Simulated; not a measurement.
**What a change does: single-point calculation on Zr₉CrO₂₀**

System: Zr₉CrO₂₀ (defect cell, 30 atoms in the cell, total charge −1).
Method of the first run: DFT, PBE, plane waves, PAW, spin-polarised.

The structure derives from a Materials Project entry. Text and figures count atoms from 1; the logs count them from 0 in places.

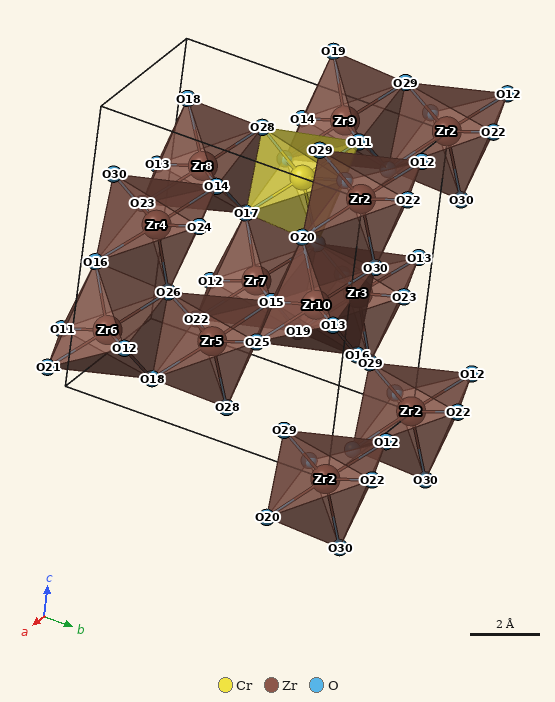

**Figure 1.** The structure (polyhedral view of the cell of the calculation, seen slightly off an axis; polyhedra are completed across the faces of the cell; atoms are numbered from 1 in the order of the input). An atom can appear more than once, as a periodic image.

Input file, the first run:
```yaml
crystal:
  lattice:
    - [-6.0467978929, -2.0155992976, 5.3802048105]
    - [-2.0155992976, 6.0467978929, -5.3802048105]
    - [2.0155992976, -6.0467978929, -5.3802048105]
  atoms:
    - { symbol: Cr, position: [0.4, 0.6, 0.8], spin: 1.0 }
    - { symbol: Zr, position: [-0.0049566627, -0.0075404809, -0.0016156504] }
    - { symbol: Zr, position: [0.2059248305, 0.8025838182, 0.4075404809] }
    - { symbol: Zr, position: [0.8049566627, 0.2033410123, 0.5974161818] }
    - { symbol: Zr, position: [0.5940751695, 0.4016156504, 0.1966589877] }
    - { symbol: Zr, position: [0.6930627646, 0.0415678201, 0.1402767742] }
    - { symbol: Zr, position: [0.2987089541, 0.4514949445, 0.3584321799] }
    - { symbol: Zr, position: [0.5012910459, 0.2597232258, 0.7527859904] }
    - { symbol: Zr, position: [0.1069372354, 0.6472140096, 0.9485050555] }
    - { symbol: Zr, position: [0.9, 0.85, 0.55] }
    - { symbol: O, position: [0.4, 0.7903512127, -0.0096487873] }
    - { symbol: O, position: [-0.003310016, 0.1973226903, 0.2004936107] }
    - { symbol: O, position: [0.2007847905, 0.0065530659, 0.6016414608] }
    - { symbol: O, position: [0.803310016, 0.4038036267, 0.8006327063] }
    - { symbol: O, position: [0.5992152095, 0.6008566704, 0.4057682754] }
    - { symbol: O, position: [0.7950883949, 0.9942317246, 0.3934469341] }
    - { symbol: O, position: [0.4, 0.4096487873, 0.6096487873] }
    - { symbol: O, position: [0.5968290796, 0.1995063893, 0.9961963733] }
    - { symbol: O, position: [0.2031709204, 0.5993672937, 0.2026773097] }
    - { symbol: O, position: [1.0049116051, 0.7983585392, 0.7991433296] }
    - { symbol: O, position: [0.6977337047, 0.8407663073, 0.9417717744] }
    - { symbol: O, position: [0.2987299806, 0.2490693461, 0.153938645] }
    - { symbol: O, position: [0.5012700194, 0.0552086644, 0.5503393655] }
    - { symbol: O, position: [0.1022662953, 0.4440380698, 0.7430326026] }
    - { symbol: O, position: [0.9, 0.6504986755, 0.3504986755] }
    - { symbol: O, position: [0.6951307011, 0.246061355, 0.3447913356] }
    - { symbol: O, position: [0.3010054672, 0.6569673974, 0.5592336927] }
    - { symbol: O, position: [0.4989945328, 0.4582282256, 0.9559619302] }
    - { symbol: O, position: [0.1048692989, 0.8496606345, 0.1509306539] }
    - { symbol: O, position: [0.9, 0.0495013245, 0.7495013245] }
  host:
    lattice:
      - [-2.0155992976, 2.0155992976, 5.3802048105]
      - [2.0155992976, -2.0155992976, 5.3802048105]
      - [2.0155992976, 2.0155992976, -5.3802048105]
    atoms:
      - { symbol: Zr, position: [0.0, 0.0, 0.0] }
      - { symbol: Zr, position: [0.75, 0.25, 0.5] }
      - { symbol: O, position: [0.7988187035, 0.7988187035, 0.0] }
      - { symbol: O, position: [0.2011812965, 0.2011812965, 0.0] }
      - { symbol: O, position: [0.9511812965, 0.4511812965, 0.5] }
      - { symbol: O, position: [0.5488187035, 0.0488187035, 0.5] }
total_charge: -1
basis:
  ecutwfc: 420
  xc_grid: 2
kpoints:
  mp_grid: { grid: [2, 2, 2], shift: [0.5, 0.5, 0.5] }
hamiltonian:
  xc: pbe
scf:
  occupations: { method: gaussian, width: 0.01 }
output:
  forces: true
  eigenvalues: true
magnetization:
  spin_polarized: true
```

Launched with:
```bash
dft run input.yaml --threads 4 --pin off --max-ram 10240MiB --backend cpu --events-out ev --progress --plain --runs-dir out
```

Hardware: 4 threads of Arm Neoverse V1, 24 GiB of memory available, shared host.

Output, shortened to warnings, some set-up lines, iterations and results (the first run):
```
Basis set: ecut = 420 eV, 8469 PW (Γ), exchange–correlation on 120×120×120 points (8 copies of the dense FFT grid, shifted against one another)
Symmetry: 4 space group operations
k-points: 3 of 8 (time reversal used)
Initial density: superposition of atomic densities (chi_scale 0.1, normalization cell, long waves kept (reshape's long-wave potential 0.04 eV rms))
[...]
SCF iter   1: F=—  HF=-52422.013031 eV  |F-HF|=—  |Δ(HF+E_count)|=         —  Δρ=4.41e-2 (↑3.57e-2 ↓4.41e-2)  dr2=1.33e1  dr2_m=3.82e0  M=3.000 μB ∫|m|=3.136 μB  β_m=0.30  …
SCF iter   2: F=—  HF=-52420.940458 eV  |F-HF|=—  |Δ(HF+E_count)|=    1.07e0  Δρ=3.05e-2 (↑2.88e-2 ↓3.05e-2)  dr2=6.31e0  dr2_m=2.20e0  M=3.000 μB ∫|m|=3.159 μB  β_m=0.63  …
SCF iter   3: F=—  HF=-52420.154052 eV  |F-HF|=—  |Δ(HF+E_count)|=   7.86e-1  Δρ=8.56e-3 (↑8.03e-3 ↓8.56e-3)  dr2=1.54e0  dr2_m=5.30e-3  M=3.000 μB ∫|m|=3.199 μB  β_m=0.58  …
SCF iter   4: F=—  HF=-52419.927235 eV  |F-HF|=—  |Δ(HF+E_count)|=   2.27e-1  Δρ=2.64e-3 (↑2.63e-3 ↓2.64e-3)  dr2=1.35e-1  dr2_m=5.94e-3  M=3.000 μB ∫|m|=3.228 μB  β_m=0.79  …
SCF iter   5: F=—  HF=-52420.005709 eV  |F-HF|=—  |Δ(HF+E_count)|=   7.85e-2  Δρ=1.83e-3 (↑1.83e-3 ↓1.72e-3)  dr2=5.53e-2  dr2_m=2.68e-4  M=3.000 μB ∫|m|=3.234 μB  β_m=0.67  …
SCF iter   6: F=—  HF=-52420.005389 eV  |F-HF|=—  |Δ(HF+E_count)|=   3.20e-4  Δρ=4.50e-4 (↑4.50e-4 ↓4.23e-4)  dr2=3.43e-3  dr2_m=3.30e-5  M=3.000 μB ∫|m|=3.234 μB  β_m=0.82  …
SCF iter   7: F=—  HF=-52420.009614 eV  |F-HF|=—  |Δ(HF+E_count)|=   4.23e-3  Δρ=3.25e-4 (↑3.25e-4 ↓2.32e-4)  dr2=1.15e-3  dr2_m=2.59e-5  M=3.000 μB ∫|m|=3.231 μB  β_m=0.79  …
SCF iter   8: F=—  HF=-52420.010354 eV  |F-HF|=—  |Δ(HF+E_count)|=   7.40e-4  Δρ=1.28e-4 (↑1.28e-4 ↓1.08e-4)  dr2=1.71e-4  dr2_m=3.22e-6  M=3.000 μB ∫|m|=3.232 μB  β_m=0.74  …
SCF iter   9: F=—  HF=-52420.010512 eV  |F-HF|=—  |Δ(HF+E_count)|=   1.58e-4  Δρ=3.34e-5 (↑3.29e-5 ↓3.34e-5)  dr2=1.57e-5  dr2_m=9.80e-8  M=3.000 μB ∫|m|=3.231 μB  β_m=0.87  …
SCF iter  10: F=—  HF=-52420.010540 eV  |F-HF|=—  |Δ(HF+E_count)|=   2.84e-5  Δρ=2.29e-5 (↑2.29e-5 ↓2.29e-5)  dr2=7.94e-6  dr2_m=3.62e-9  M=3.000 μB ∫|m|=3.231 μB  β_m=0.70  …
SCF iter  11: F=—  HF=-52420.010542 eV  |F-HF|=—  |Δ(HF+E_count)|=   1.34e-6  Δρ=7.88e-6 (↑7.88e-6 ↓5.41e-6)  dr2=7.35e-7  dr2_m=1.02e-8  M=3.000 μB ∫|m|=3.231 μB  β_m=0.85  …
SCF iter  12: F=—  HF=-52420.010542 eV  |F-HF|=—  |Δ(HF+E_count)|=   5.24e-7  Δρ=2.77e-6 (↑2.71e-6 ↓2.77e-6)  dr2=1.35e-7  dr2_m=5.14e-10  M=3.000 μB ∫|m|=3.231 μB  β_m=0.93  …
SCF iter  13: F=-52420.010542 eV  HF=-52420.010542 eV  |F-HF|=7.99e-9  |Δ(HF+E_count)|=   1.22e-7  Δρ=1.32e-6 (↑1.32e-6 ↓1.26e-6)  dr2=3.03e-8  dr2_m=3.71e-11  M=3.000 μB …
SCF 1 converged in 13 iterations: F = -52420.010542 eV  dr2 = 3.03e-8
SCF converged after 13 iterations
Magnetization: 3.0000 μB (123.0000 up, 120.0000 down)
Absolute magnetization: 3.2421 μB (∫|ρ↑−ρ↓|, with the PAW one-centre terms)
Spin contamination: 0.0222 ħ² per cell (⟨S²⟩ above its minimum at these occupations)
Per-site moments (μB) at R_I (Å): [(2.4380666698843725, 0.8449060209587647), (0.004372634402891402, 0.8441318837205466), (0.004372634402891599, 0.8441318837205464), (0.004372634402891614, 0.8441318837205458), (0.004372634402891594, 0.8441318837205463), (0.003235603189313406, 0.8498083077387177), …
Free energy (F): -52420.010542 eV
Harris-Foulkes:  -52420.010542 eV  (|F-HF|=7.99e-9)
Internal energy: -52420.010542 eV  (E = F + TS)
E sigma→0 (E₀):  -52420.010542 eV
Fermi energy:    9.219709 eV
--- Per-component energies (eV) ---
  E_band       = -1864.765429
  E_kinetic    = 6860.126619
  E_local      = -17943.049525  (includes V_loc(G=0)·N_el)
  E_nonlocal   = 1720.872324
  E_hartree    = 6479.254318
  E_xc         = -3088.508423
  E_vxc        = -3801.616823  (∫ρ·V_xc dr)
  E_paw        = -30931.383816  (= ΣΔE_a)
  E_vpaw       = -1659.668108  (= ΣTr[D̂ρ^β])
  E_aug_tail   = 0.049742  (compensation charges beyond the density's cutoff)
  E_ewald      = -15517.371780
  E_smearing   = -0.000000  (= −TS)
  E_closure    = 0.000000  (closes the sum)
  E_deformation_potential = -15.901810  (in the stress; not in F)
  Σ components = -52420.010542   (vs F -52420.010542, Δ=0.00e0)
--- Forces (eV/Å), atoms counted from 1 ---
  atom   1  Cr    -0.00000000    -0.00000000    -0.00000000
  atom   2  Zr    -0.00628264    -0.00158587    -0.00069880
[...]
```

The input of the second run differs as follows (lines with − go, lines with + come):
```diff
-    - { symbol: Cr, position: [0.4, 0.6, 0.8], spin: 1.0 }
+    - { symbol: Cr, position: [0.4, 0.6, 0.8], spin: 3.0 }
-  mp_grid: { grid: [2, 2, 2], shift: [0.5, 0.5, 0.5] }
+  mp_grid: { grid: [1, 1, 1], shift: [0.5, 0.5, 0.5] }
```

What does this change do to the results?

With the same functional and potentials, the second run lies 1.3 meV per atom higher (other lines of the input change too). The largest force goes from 0.007 to 0.041 eV/Å. The number of SCF iterations is the same. The irreducible k-points go from 3 to 1. On the same kind of shared host the second run took about 0.21 times as long.

Output, shortened to warnings, some set-up lines, iterations and results (the second run):
```
Basis set: ecut = 420 eV, 8469 PW (Γ), exchange–correlation on 120×120×120 points (8 copies of the dense FFT grid, shifted against one another)
Symmetry: 4 space group operations
k-points: 1
Initial density: superposition of atomic densities (chi_scale 0.1, normalization cell, long waves kept (reshape's long-wave potential 0.04 eV rms))
[...]
SCF iter   1: F=—  HF=-52421.479109 eV  |F-HF|=—  |Δ(HF+E_count)|=         —  Δρ=2.72e-2 (↑2.72e-2 ↓2.72e-2)  dr2=1.34e1  dr2_m=3.38e-1  M=3.000 μB ∫|m|=3.277 μB  β_m=0.30  …
SCF iter   2: F=—  HF=-52420.616519 eV  |F-HF|=—  |Δ(HF+E_count)|=   8.63e-1  Δρ=2.02e-2 (↑2.02e-2 ↓1.91e-2)  dr2=6.31e0  dr2_m=2.18e-1  M=3.000 μB ∫|m|=3.261 μB  β_m=0.57  …
SCF iter   3: F=—  HF=-52419.982796 eV  |F-HF|=—  |Δ(HF+E_count)|=   6.34e-1  Δρ=6.59e-3 (↑6.59e-3 ↓6.51e-3)  dr2=1.14e0  dr2_m=5.12e-3  M=3.000 μB ∫|m|=3.253 μB  β_m=0.59  …
SCF iter   4: F=—  HF=-52419.890436 eV  |F-HF|=—  |Δ(HF+E_count)|=   9.24e-2  Δρ=2.29e-3 (↑2.19e-3 ↓2.29e-3)  dr2=1.02e-1  dr2_m=1.34e-3  M=3.000 μB ∫|m|=3.257 μB  β_m=0.79  …
SCF iter   5: F=—  HF=-52419.965844 eV  |F-HF|=—  |Δ(HF+E_count)|=   7.54e-2  Δρ=1.71e-3 (↑1.71e-3 ↓1.66e-3)  dr2=4.79e-2  dr2_m=1.64e-5  M=3.000 μB ∫|m|=3.254 μB  β_m=0.68  …
SCF iter   6: F=—  HF=-52419.966407 eV  |F-HF|=—  |Δ(HF+E_count)|=   5.62e-4  Δρ=4.09e-4 (↑4.09e-4 ↓4.04e-4)  dr2=3.08e-3  dr2_m=6.13e-6  M=3.000 μB ∫|m|=3.254 μB  β_m=0.83  …
SCF iter   7: F=—  HF=-52419.971376 eV  |F-HF|=—  |Δ(HF+E_count)|=   4.97e-3  Δρ=3.01e-4 (↑3.01e-4 ↓1.96e-4)  dr2=9.53e-4  dr2_m=2.14e-5  M=3.000 μB ∫|m|=3.251 μB  β_m=0.74  …
SCF iter   8: F=—  HF=-52419.971712 eV  |F-HF|=—  |Δ(HF+E_count)|=   3.36e-4  Δρ=7.28e-5 (↑7.07e-5 ↓7.28e-5)  dr2=6.72e-5  dr2_m=1.25e-6  M=3.000 μB ∫|m|=3.252 μB  β_m=0.81  …
SCF iter   9: F=—  HF=-52419.971816 eV  |F-HF|=—  |Δ(HF+E_count)|=   1.04e-4  Δρ=2.63e-5 (↑2.62e-5 ↓2.63e-5)  dr2=1.01e-5  dr2_m=1.06e-7  M=3.000 μB ∫|m|=3.252 μB  β_m=0.85  …
SCF iter  10: F=—  HF=-52419.971833 eV  |F-HF|=—  |Δ(HF+E_count)|=   1.68e-5  Δρ=2.23e-5 (↑2.23e-5 ↓2.20e-5)  dr2=7.16e-6  dr2_m=3.77e-9  M=3.000 μB ∫|m|=3.252 μB  β_m=0.72  …
SCF iter  11: F=—  HF=-52419.971833 eV  |F-HF|=—  |Δ(HF+E_count)|=   7.85e-8  Δρ=7.64e-6 (↑7.64e-6 ↓4.74e-6)  dr2=6.56e-7  dr2_m=1.46e-8  M=3.000 μB ∫|m|=3.252 μB  β_m=0.86  …
SCF iter  12: F=—  HF=-52419.971834 eV  |F-HF|=—  |Δ(HF+E_count)|=   6.58e-7  Δρ=2.34e-6 (↑2.34e-6 ↓1.66e-6)  dr2=7.00e-8  dr2_m=9.69e-10  M=3.000 μB ∫|m|=3.252 μB  β_m=0.93  …
SCF iter  13: F=-52419.971834 eV  HF=-52419.971834 eV  |F-HF|=1.25e-8  |Δ(HF+E_count)|=   4.96e-8  Δρ=1.35e-6 (↑1.35e-6 ↓1.34e-6)  dr2=2.80e-8  dr2_m=2.21e-11  M=3.000 μB …
SCF 1 converged in 13 iterations: F = -52419.971834 eV  dr2 = 2.80e-8
SCF converged after 13 iterations
Magnetization: 3.0000 μB (123.0000 up, 120.0000 down)
Absolute magnetization: 3.2624 μB (∫|ρ↑−ρ↓|, with the PAW one-centre terms)
Spin contamination: 0.0224 ħ² per cell (⟨S²⟩ above its minimum at these occupations)
Per-site moments (μB) at R_I (Å): [(2.437090040851411, 0.8449060209587647), (0.006561048525270518, 0.8441318837205466), (0.006561048525270695, 0.8441318837205464), (0.006561048525270679, 0.8441318837205458), (0.006561048525270571, 0.8441318837205463), (0.003439802097244679, 0.8498083077387177), …
Free energy (F): -52419.971834 eV
Harris-Foulkes:  -52419.971834 eV  (|F-HF|=1.25e-8)
Internal energy: -52419.971834 eV  (E = F + TS)
E sigma→0 (E₀):  -52419.971834 eV
Fermi energy:    9.178920 eV
--- Per-component energies (eV) ---
  E_band       = -1866.121546
  E_kinetic    = 6859.917675
  E_local      = -17941.153789  (includes V_loc(G=0)·N_el)
  E_nonlocal   = 1720.592737
  E_hartree    = 6477.806780
  E_xc         = -3088.542376
  E_vxc        = -3801.649591  (∫ρ·V_xc dr)
  E_paw        = -30931.270830  (= ΣΔE_a)
  E_vpaw       = -1659.500041  (= ΣTr[D̂ρ^β])
  E_aug_tail   = 0.049750  (compensation charges beyond the density's cutoff)
  E_ewald      = -15517.371780
  E_smearing   = -0.000000  (= −TS)
  E_closure    = 0.000000  (closes the sum)
  E_deformation_potential = -15.901810  (in the stress; not in F)
  Σ components = -52419.971834   (vs F -52419.971834, Δ=0.00e0)
--- Forces (eV/Å), atoms counted from 1 ---
  atom   1  Cr    -0.00000000     0.00000000    -0.00000000
  atom   2  Zr     0.00454853     0.00088814    -0.00311234
[...]
```

The two runs side by side:

| quantity | the first run | the second run |
| --- | --- | --- |
| outcome | converged | converged |
| free energy per atom (eV) | −1747.3337 | −1747.3324 |
| gap on the mesh (eV) | 1.91 | 1.92 |
| net moment of the cell (μB) | 3.00 | 3.00 |
| absolute moment of the cell (μB) | 3.24 | 3.26 |
| largest force (eV/Å) | 0.007 | 0.041 |
| SCF iterations | 13 | 13 |
| irreducible k-points | 3 | 1 |
| plane waves at Γ | 8469 | 8469 |
| wall time (shared host) | 27 s | 5.8 s |

For both runs: The cell is charged and computed with a neutralising background, so its energy and pressure depend on the cell and aren't those of a real crystal. Semilocal DFT without U tends to delocalise the d electrons of such compounds and to underestimate the gap. For the second run: These settings are looser than, or depart from, a standard set-up, so the numbers are not reference values for this system. The mesh needn't hold the band edges, so the true gap of this method can differ.
